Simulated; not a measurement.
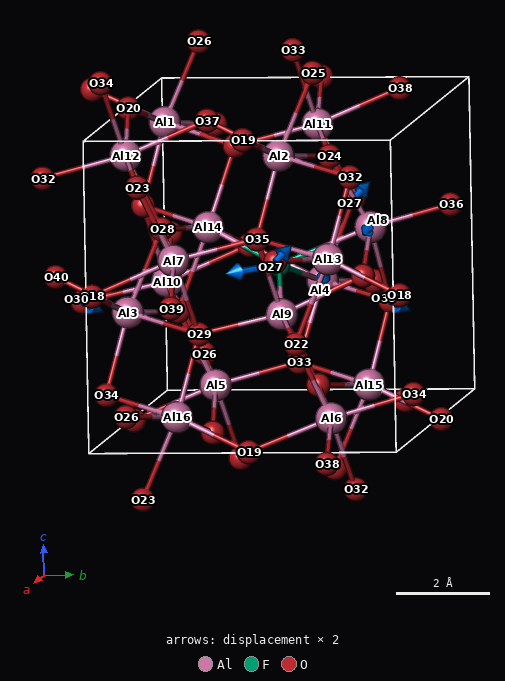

This is a relaxation of a defect cell of composition Al16O23F (cell charge −1). The starting structure is drawn; blue arrows show the displacements, 2 times their true length.

A ball-and-stick model of the cell of the calculation (origin shifted), seen slightly off an axis.

Case: F on a O site (e), charge -1, atoms relaxed at the host's cell.

Computed with an electronic-structure code, DFT PBEsol, scalar-relativistic, plane waves, PAW. Settings: plane-wave cutoff 420 eV; k-point mesh 2 × 2 × 2; occupations gaussian; smearing width 0.01 eV; mesh shifted by (0.5, 0.5, 0.5); no spin polarisation; atoms relaxed in a fixed cell; force threshold 0.025 eV/Å; at most 45 steps.

### Atoms of which element are displaced furthest, and by how much?

Fluorine: up to 0.67 Å, against 0.28 Å for oxygen.

### What happened in the run?

The F atom moves most: 0.67 Å along [1 −1 0]. Largest moves by element: F 0.67 Å, O 0.28 Å, Al 0.17 Å. The lattice vectors keep their values. Near-neighbour distances that change, for instance: Al–F 2.182 → 2.615 Å, Al–Al 2.797 → 2.458 Å, Al–F 1.915 → 1.732 Å, Al–O 1.886 → 1.765 Å. Bond angles that change, for instance: Al–F–Al 128.3° → 169.4°, F–Al–O 85.8° → 103.9°, Al–O–Al 90.4° → 73.5°. The energy falls by 0.985 eV per cell of the calculation in 11 accepted moves (12 points after the start). Largest force component: 0.24 eV/Å at the start, 0.01 eV/Å at the end. The line search rejected the trial step at point 9 of the run, counted from 0.

Limits of the set-up: the periodic images lie only 7.0 Å apart, so the values are limited by the cell's size; the cell is charged, on a uniform background, and energies carry no finite-size correction.

The PBEsol relaxation behind this (40 atoms in its input) took 2.6 min of wall time on 4 threads of Arm Neoverse N1, with a peak memory of 0.93 GiB. Launch command: `dft run input.yaml --threads 4 --pin off --max-ram 10240MiB --backend cpu --events-out ev --progress --plain --runs-dir out`. The machine was shared with other jobs. The program was a development build.
